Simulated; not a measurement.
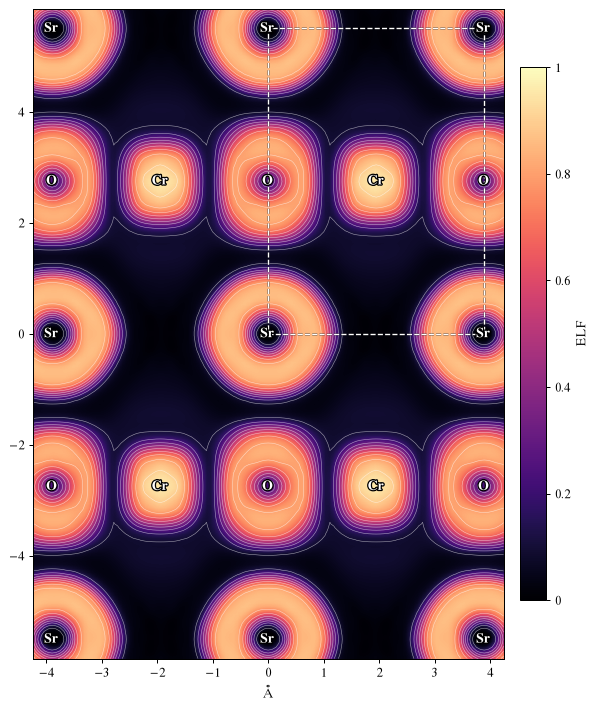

*SrCrO$_{3}$. ELF on the (101̄) plane of the conventional cell.*

Space group Pm-3m; a structure from a database of computed crystals, not necessarily the ambient phase; computed pressure about −6 GPa in this cell; spin-polarised.

The calculation used Kohn-Sham DFT of a periodic cell, PBE, built-in PAW.

In a PAW calculation such maps are meaningful between the atoms, not at the nuclei.

```yaml
crystal:
  lattice:
    - [3.89320, 0.00000, 0.00000]
    - [0.00000, 3.89320, 0.00000]
    - [0.00000, 0.00000, 3.89320]
  atoms:
    - { symbol: Sr, position: [0.50000, 0.50000, 0.50000] }
    - { symbol: Cr, position: [0.00000, 0.00000, 0.00000] }
    - { symbol: O, position: [0.00000, 0.00000, 0.50000] }
    - { symbol: O, position: [0.00000, 0.50000, 0.00000] }
    - { symbol: O, position: [0.50000, 0.00000, 0.00000] }
```

Read the bonding off the picture.

Atoms in the plane: Sr, Cr and O. Cr–O (1.95 Å): the ELF peaks at about 0.80 in the valence shell of O, 0.6 Å from its nucleus, and is about 0.20 at the midpoint; no localised pair shows between them. Sr–O (2.75 Å): the ELF is about 0.05 at the midpoint; no localised pair shows between them. The features right at Sr and Cr lie inside the PAW spheres, where the map follows smoothed inner orbitals and isn't to be read closely.

Does the calculation give a band gap?

It is gapless in this calculation (a metal or semimetal); semilocal functionals without U, or without the true magnetic order, often close the gap of such compounds.

Time and hardware: the PBE single point behind this (5 atoms in its input) needed 3.1 s (wall time) on 2 threads of Arm Neoverse V2, with a peak memory of 0.36 GiB. The command was `dft run input.yaml --threads 2 --pin off --max-ram 5632MiB --backend cpu --events-out ev --progress --plain --runs-dir out`. The host was shared with other jobs. The program was a development build.
